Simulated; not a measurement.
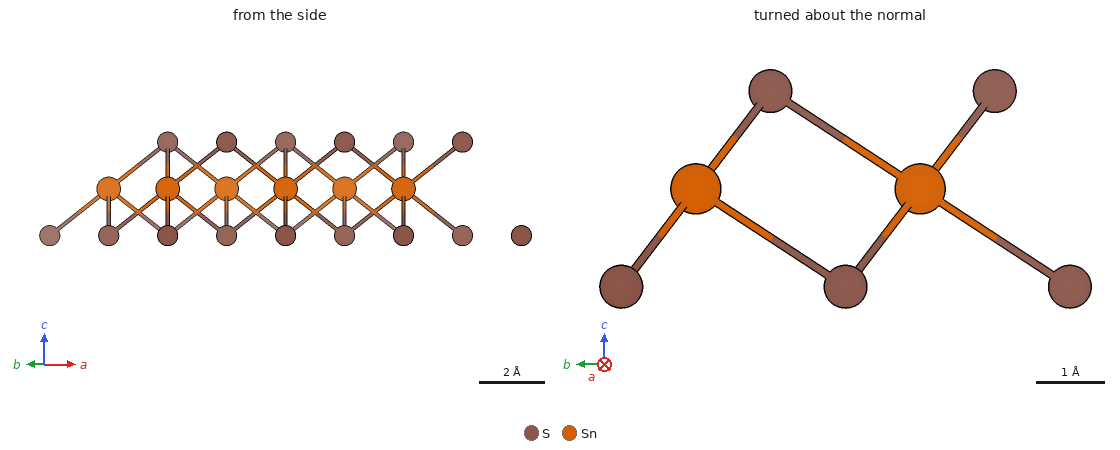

A ball-and-stick picture of a periodic sheet, seen from the side and turned about the normal. The surface normal points up in side views; the vacuum is left out. 3×2 cells are drawn in the plane, with atoms at the edges repeated.

The cell holds 1 Sn, 2 S.

### Give the termination of both faces.

The top face ends in S, the bottom face in S. The two faces are alike.

### What is the thickness of the slab?

About 2.9 Å from the lowest to the highest atom.

### What is the order of the atomic planes, starting from the top?

Three planes: S / Sn / S.

### Describe the bonded network.

Each S atom is coordinated by three Sn in a trigonal pyramidal arrangement at about 2.6 to 2.7 Å. The neighbours of Sn are six S in an octahedral arrangement at about 2.6 to 2.7 Å. The contacts within bonding distance build SnS2 layers parallel to the surface.

Starting structure: a structure based on an entry of the Materials Project, from which a slab or single sheet was cut. The cell was then strained or its atoms displaced on purpose. The atoms were relaxed in a fixed cell with DFT PBE+D3(BJ), scalar-relativistic, plane waves, PAW.

Time and hardware: the PBE+D3(BJ) relaxation behind this (3 atoms in its input) took 33 s on one thread (processor not recorded). Command: `dft run input.yaml --threads 1 --pin off --max-ram 3072MiB --backend cpu --events-out ev --progress --plain --runs-dir out`. The program was a development build.
